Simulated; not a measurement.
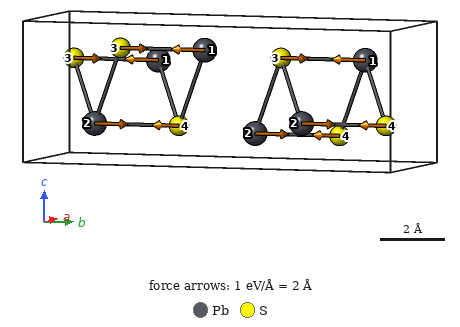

A changed version of a symmetric starting cell of PbS (made from another compound by putting S in place of Se), with the computed forces as orange arrows. Besides, all lengths are scaled by +4.6 % (volume +14.3 %). The picture is a ball-and-stick view of the conventional cell (2 times the calculation's cell), seen from a free direction. Lengths and directions refer to the drawn axes.

Level of theory: DFT PBE, scalar-relativistic, plane waves, PAW. (plane-wave cutoff 420 eV; k-point mesh 8 × 8 × 6; occupations gaussian; smearing width 0.02 eV; no spin polarisation)

How do the forces relate to the distortion?

The atoms keep their fractional coordinates. No relaxation follows. The starting cell wasn't computed here and needn't be at equilibrium, so the pressure needn't be due to the change alone. The pressure is −4.7 GPa (not all of it need come from the change, since the unchanged cell can be under pressure at this level too). The principal stresses (compression positive) are −4.5 GPa along b, −4.8 GPa along c, −5.0 GPa along a. The largest forces, 0.58 eV/Å, act on Pb1 and Pb2; on Pb1 it points along −b. Some distances before and after: Pb–S 2.994 → 3.130 Å, Pb–S 2.721 → 2.845 Å. The space group stays Cmcm (No. 63).

Time and hardware: the PBE single point behind this (4 atoms in its input) took 27 s of wall time on one thread (processor not recorded). Launch command: `dft run input.yaml --threads 1 --pin off --max-ram 1331MiB --backend cpu --events-out ev --progress --plain --runs-dir out`. The program was a development build.
